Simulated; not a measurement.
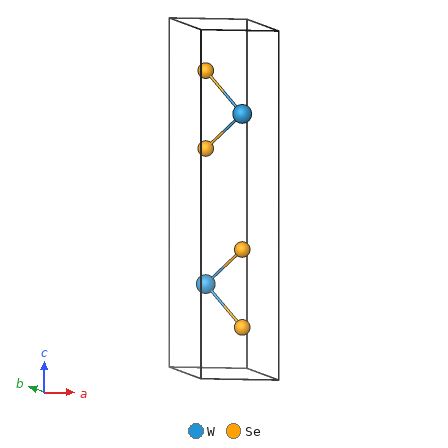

System: WSe₂, space group P6_3/mmc (No. 194). The picture shows the conventional cell.

Structure:
```yaml
crystal:
  lattice:
    - [3.32099, 0.00000, 0.00000]
    - [-1.66049, 2.87606, 0.00000]
    - [0.00000, 0.00000, 15.04382]
  atoms:
    - { symbol: W, position: [0.66667, 0.33333, 0.75000] }
    - { symbol: W, position: [0.33333, 0.66667, 0.25000] }
    - { symbol: Se, position: [0.33333, 0.66667, 0.86154] }
    - { symbol: Se, position: [0.66667, 0.33333, 0.36154] }
    - { symbol: Se, position: [0.33333, 0.66667, 0.63846] }
    - { symbol: Se, position: [0.66667, 0.33333, 0.13846] }
```

Computed with an electronic-structure code: elements put in turn on all sites of one element of the given relaxed cell, each crystal relaxed again keeping its symmetry; energy over elements is per atom, over the elements' standard states; plane waves with PAW datasets, Γ-centred k mesh; energies extrapolated to zero smearing. Level: PBE.

| setting | value |
| --- | --- |
| wave cutoff | 420 eV |

Crystals with magnetic elements were run with spin.

Describe the result: the formation energies of the crystals made by putting other elements on the sites of W. The cases: Mo; Ta; V.

The lowest is Ta, at −0.8214 eV/atom; the next, V, is 0.1071 eV/atom higher.

```json
{"element in place of W": "Mo", "formation energy (eV/atom)": "-0.6836", "volume per atom (Å³)": "24.11"}
{"element in place of W": "Ta", "formation energy (eV/atom)": "-0.8214", "volume per atom (Å³)": "24.99"}
{"element in place of W": "V", "formation energy (eV/atom)": "-0.7143", "volume per atom (Å³)": "23.43"}
```

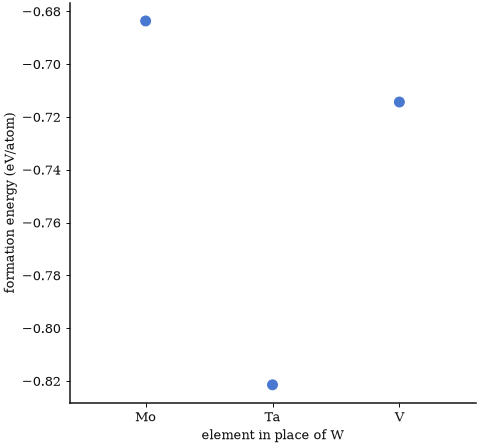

Limits of the calculation: another magnetic order may lie lower; weakly bound, no dispersion correction.

Timing: 4 timed runs behind this (PBE cell relaxation; inputs of 6 atoms) took 20 s to 2.6 min of wall time each, on 1 to 2 threads of Arm Neoverse V1 or Intel Xeon 6975P-C (Granite Rapids). Launch command of the longest: `dft run input.yaml --threads 1 --pin off --max-ram 2560MiB --backend cpu --events-out ev --progress --plain --runs-dir out`. The hosts were shared, so the times are rough. The program was a development build.
